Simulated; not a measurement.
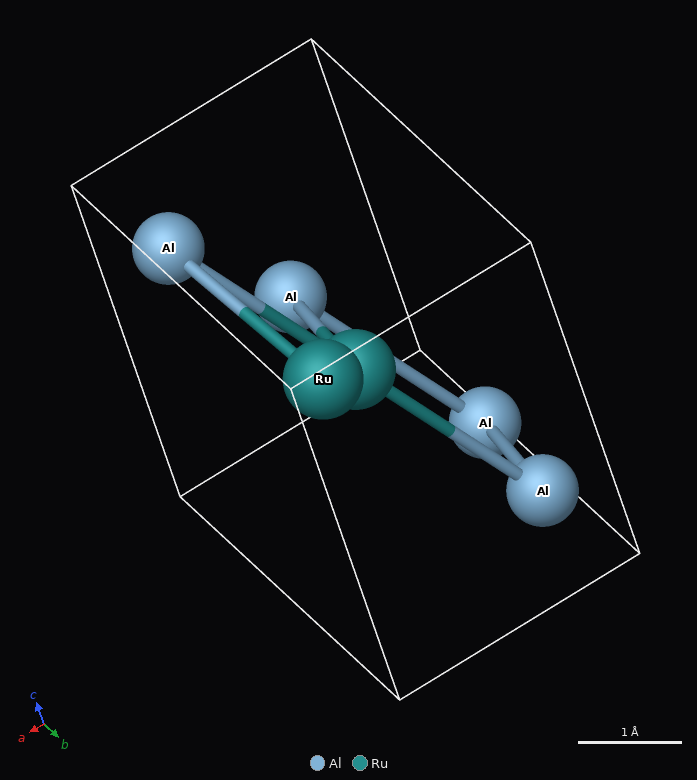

We look at a ball-and-stick model of the crystal slightly off an axis. The simulation cell is drawn as a box.

Input used:
```yaml
crystal:
  lattice:
    - [0.0, 4.0263163755, 4.417703367]
    - [2.3690654965, 0.0, 4.417703367]
    - [2.3690654965, 4.0263163755, 0.0]
  atoms:
    - { symbol: Al, position: [0.0790116663, 0.4209883337, 0.0790116663] }
    - { symbol: Al, position: [0.4209883337, 0.0790116663, 0.4209883337] }
    - { symbol: Al, position: [0.1709883337, 0.8290116663, 0.1709883337] }
    - { symbol: Al, position: [0.8290116663, 0.1709883337, 0.8290116663] }
    - { symbol: Ru, position: [0.75, 0.75, 0.75] }
    - { symbol: Ru, position: [0.5, 0.5, 0.5] }
basis:
  ecutwfc: 420
kpoints:
  mp_grid: { grid: [10, 10, 10] }
  band_path:
    path:
      - [[0.0, 0.0, 0.0], [0.5, 0.0, 0.5], [1.0, 0.5, 0.5], [0.5, 0.5, 0.0], [0.0, 0.0, 0.0], [0.0, 0.40844764, 0.40844764]]
      - [[1.0, 0.59155236, 0.59155236], [1.0, 0.5, 0.5]]
      - [[0.5, 0.0, 0.5], [0.5, 0.23534314, 0.73534314]]
      - [[0.5, 0.76465686, 0.26465686], [0.5, 0.5, 0.0]]
    npoints: 14
hamiltonian:
  xc: pbe
scf:
  occupations: { method: gaussian, width: 0.01 }
  n_extra_bands: 15
output:
  forces: true
  stress: true
  eigenvalues: true
  populations: true
  dos: { projected: true, de: 0.02, nscf_kmesh: { grid: [15, 15, 15] } }
  bader: true
  write_density: true
  write_potential: true
  elf: true
  volumetric_format: npy
```
Run as:
```sh
dft run input.yaml --threads 1 --pin off --max-ram 2560MiB --backend cpu --events-out ev --progress --plain --runs-dir out
```

Theory: DFT PBE, scalar-relativistic, plane waves, PAW. Numerical settings: 420 eV cutoff, k-grid 10×10×10, Gaussian smearing of 0.01 eV, no spin polarisation.

> Predict the Bader charges.

Al +1.52 e; Ru -3.05 e.

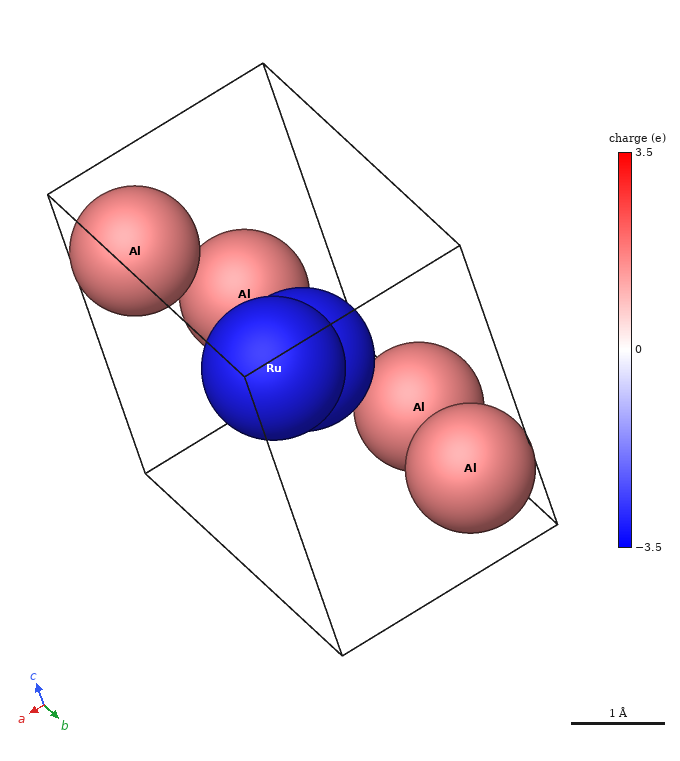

The atoms coloured by those charges.

Origin of the cell: a structure listed in the Materials Project. Earlier steps of the study may have refined or changed the cell and positions. It went into a calculation with the program.

Timing: a run of the PBE single point behind this (6 atoms in its input) took 5.8 min of wall time on one thread of AMD EPYC 7571, with a peak memory of 1.1 GiB. The host was shared, so the time is rough. The program was a development build.
